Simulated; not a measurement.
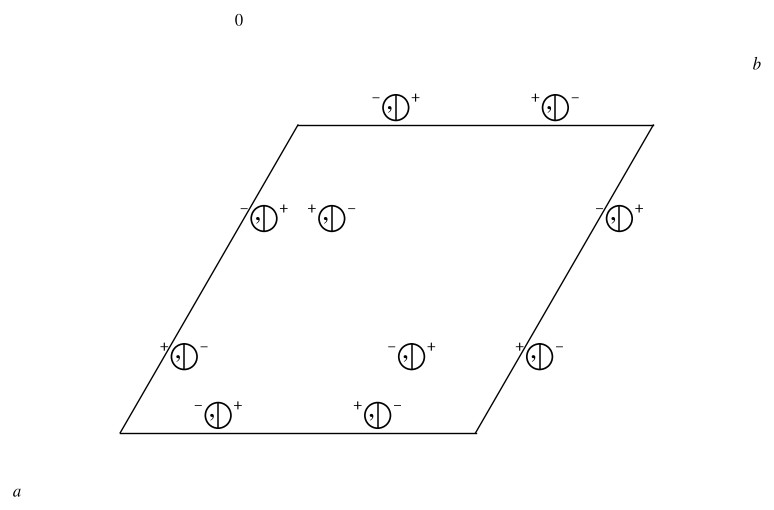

General positions of a space group, projected down c, computed from the operations of a computed or model structure of composition TaInSe2.

A circle is a general position, a comma marks the mirror image, + and − with a fraction give the height (along the projection axis: ½+ is ½ plus the coordinate, − is its negative), and a split circle stands for two positions above each other.

**Which space group is it?**

No. 187, P-6m2; primitive hexagonal, point group -6m2, 12 general positions a cell.

**Write the general positions (in any order).**

x, y, z
−x+y, −x, −z
−y, x−y, z
x, y, −z
−x+y, −x, z
−y, x−y, −z
−y, −x, −z
x, x−y, z
−x+y, y, −z
−y, −x, z
x, x−y, −z
−x+y, y, z

The run behind this (4 atoms in its input) took 4.6 min of wall time on one thread (processor not recorded). The program was a development build.
